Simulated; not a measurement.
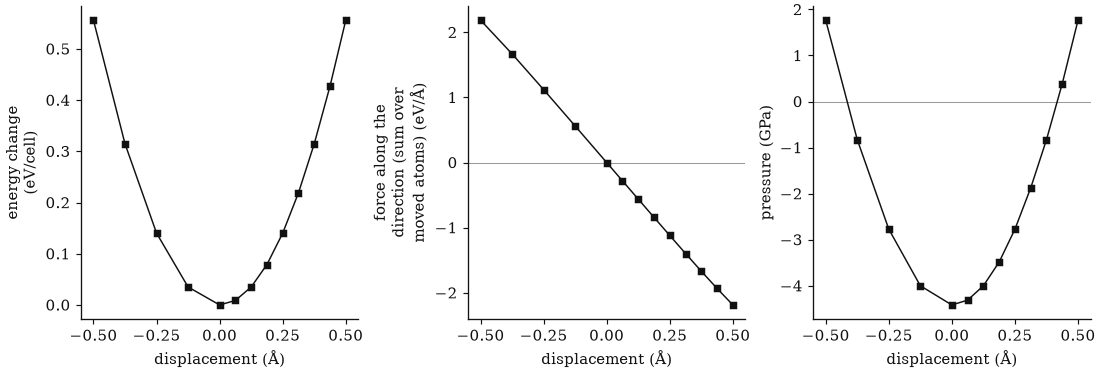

Figure. Energy change, force along the direction (sum over moved atoms) and pressure against displacement for ScAl, space group Pm-3m (No. 221).

The points at displacement −0.375, −0.125, 0.25 and 0.5 follow from computed ones by symmetry.

The energy rises on both sides of the starting structure, which is therefore the lowest of these points. The energy change is 0.5563 eV/cell at displacement −0.5000 Å and 0.5563 eV/cell at 0.5000 Å; the lowest computed point is at displacement 0.0000 Å (0.0000 eV/cell), in a single well. The force along the direction (sum over moved atoms) falls from 2.19 eV/Å at displacement −0.5000 Å to −2.19 eV/Å at 0.5000 Å, and changes sign near 0.00 Å. The pressure goes from 1.768 GPa at displacement −0.5000 Å to 1.768 GPa at 0.5000 Å, not monotonically, with a low of −4.417 GPa at 0.0000 Å, and changes sign near −0.41 Å and 0.42 Å. The harmonic force constant k (E = k x²/2 near the start) is 4.49 eV/Å².

Computed with an electronic-structure code: all atoms of one element of a crystal moved along a line, all else fixed, by plane-wave density functional theory with PAW datasets, free energies less that of the undisturbed cell, pressure positive in compression; scalar-relativistic. Level: LDA, no spin polarisation.

```json
{"setting": "wave cutoff", "value": "420 eV"}
{"setting": "k mesh", "value": "14×14×14"}
{"setting": "occupations", "value": "Fermi–Dirac"}
{"setting": "smearing width", "value": "0.02 eV"}
{"setting": "k shift", "value": "(0, 0, 0) (mesh steps)"}
{"setting": "start", "value": "as given"}
{"setting": "moved element", "value": "Sc"}
{"setting": "direction", "value": "(0, 0, 1) (Cartesian unit vector)"}
```

The given structure:
```
CELL_PARAMETERS angstrom
3.37035 0.00000 0.00000
0.00000 3.37035 0.00000
0.00000 0.00000 3.37035
ATOMIC_POSITIONS crystal
Sc 0.50000 0.50000 0.50000
Al 0.00000 0.00000 0.00000
```

Keep in mind: narrow smearing for a metal; reference crystal is not relaxed.

Cost: 9 of the runs behind this (LDA single point; inputs of 2 atoms) took 12 to 35 s of wall time each (median 25 s), on one thread of Intel Xeon at 2.5 GHz (Skylake/Cascade Lake). Launch command: `dft run input.yaml --threads 1 --pin off --max-ram 2560MiB --backend cpu --events-out ev --progress --plain --runs-dir out`. The hosts were shared, so the times are rough. The program was a development build.
